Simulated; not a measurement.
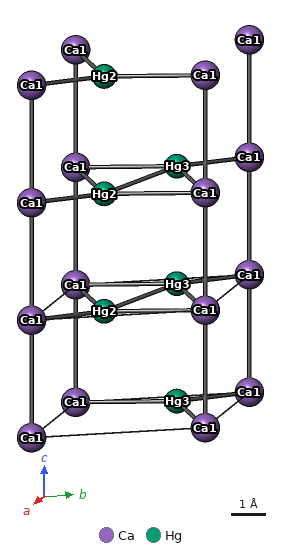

Reference structure: a symmetric starting cell of CaHg2. Style: ball-and-stick. Shown: the cell of the calculation, repeated 1 × 1 × 3 with one cell outlined, slightly off an axis.

Theory: DFT PBE, scalar-relativistic, plane waves, PAW. (plane-wave cutoff 420 eV; k-point mesh 9 × 9 × 12; occupations gaussian; smearing width 0.1 eV; no spin polarisation)

The variant: The cell is strained by −4.0 % along c and −1.0 % across it (volume −5.8 %) and the Hg atoms are displaced by 0.12 Å relative to the cell: Hg2 0.12 Å along −c. No relaxation follows. The starting cell wasn't computed here and needn't be at equilibrium, so the pressure needn't be due to the change alone.

The input:
```yaml
crystal:
  lattice:
    - [5.3540721588, 0.0, 0.0]
    - [-2.6770360793, 4.6367625032, 0.0]
    - [0.0, 0.0, 3.4478178837]
  atoms:
    - { symbol: Ca, position: [0.0, 0.0, 0.0] }
    - { symbol: Hg, position: [0.66666667, 0.33333333, 0.912715299] }
    - { symbol: Hg, position: [0.33333333, 0.66666667, 0.087284701] }
basis:
  ecutwfc: 420
kpoints:
  mp_grid: { grid: [9, 9, 12] }
hamiltonian:
  xc: pbe
scf:
  occupations: { method: gaussian, width: 0.1 }
output:
  forces: true
  stress: true
  eigenvalues: true
```

Run as
```bash
dft run input.yaml --threads 1 --pin off --max-ram 1331MiB --backend cpu --events-out ev --progress --plain --runs-dir out
```

Q: Predict the response.

A: Some distances before and after: Ca–Ca 3.590 → 3.448 Å, Ca–Hg 3.127 → 3.106 Å, Hg–Hg 3.144 → 3.149 Å. The space group stays P-3m1 (No. 164). The pressure is 1.3 GPa (not all of it need come from the change, since the unchanged cell can be under pressure at this level too). The largest forces, 0.057 eV/Å, act on Hg2 and Hg3; on Hg2 it points along −c. The forces point along the displacements, not back (cosine 1.00).

The changed structure in the same view:

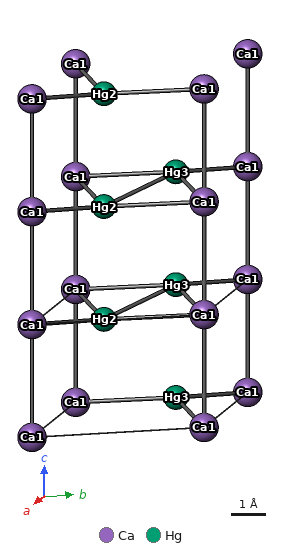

Run time: the PBE single point behind this (3 atoms in its input) took 25 s on one thread (processor not recorded). The program was a development build.
